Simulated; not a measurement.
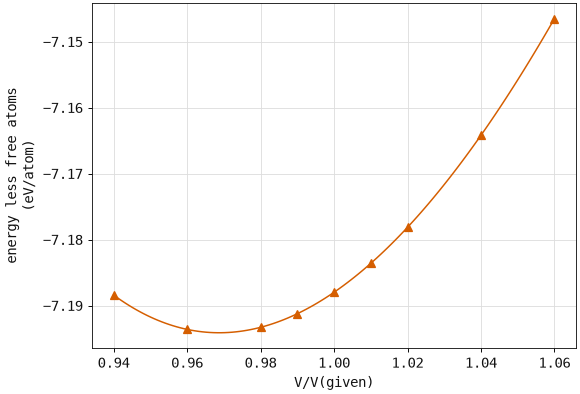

The plot gives the computed energy less free atoms against V/V(given) for BP, space group F-43m (No. 216).

Starting cell:
```xyz
2
Lattice="0.0000 2.2690 2.2690 2.2690 0.0000 2.2690 2.2690 2.2690 0.0000" Properties=species:S:1:pos:R:3 pbc="T T T"
B     0.0000    0.0000    0.0000
P     3.4035    3.4035    3.4035
```

Calculation: periodic Kohn-Sham DFT of a crystal at fixed atoms, scaled to the stated factor times the given cell; pressure positive in compression, energy less spherical unpolarised free atoms. Level: LDA.

```csv
setting,value
method,all-electron LAPW
relativity,scalar
k mesh,15×15×15
occupations,Fermi–Dirac
smearing width,0.05 eV
basis error target,1 (meV/atom)
nucleus,Gaussian
```

V(given) is 11.68 Å³/atom.

From this curve and the settings, what does the calculation give for the pressure at the same points?

The pressure falls from 5.6 GPa at V/V(given) 0.94 to −13.3 GPa at 1.06, and changes sign near 0.97.

```json
{"V/V(given)": "0.94", "pressure (GPa)": "5.6"}
{"V/V(given)": "0.96", "pressure (GPa)": "1.6"}
{"V/V(given)": "0.98", "pressure (GPa)": "-2.0"}
{"V/V(given)": "0.99", "pressure (GPa)": "-3.6"}
{"V/V(given)": "1.00", "pressure (GPa)": "-5.2"}
{"V/V(given)": "1.01", "pressure (GPa)": "-6.8"}
{"V/V(given)": "1.02", "pressure (GPa)": "-8.2"}
{"V/V(given)": "1.04", "pressure (GPa)": "-10.9"}
{"V/V(given)": "1.06", "pressure (GPa)": "-13.3"}
```

Cost: 9 timed runs behind this (inputs of 2 atoms) needed 16 to 19 s of wall time each (median 17 s), on one thread of Arm Neoverse V1. Launch command: `dft run input.yaml --threads 1 --pin off --max-ram 3072MiB --backend cpu --events-out ev --progress --plain --runs-dir out`. The hosts were shared, so the times are rough. The program was a development build.
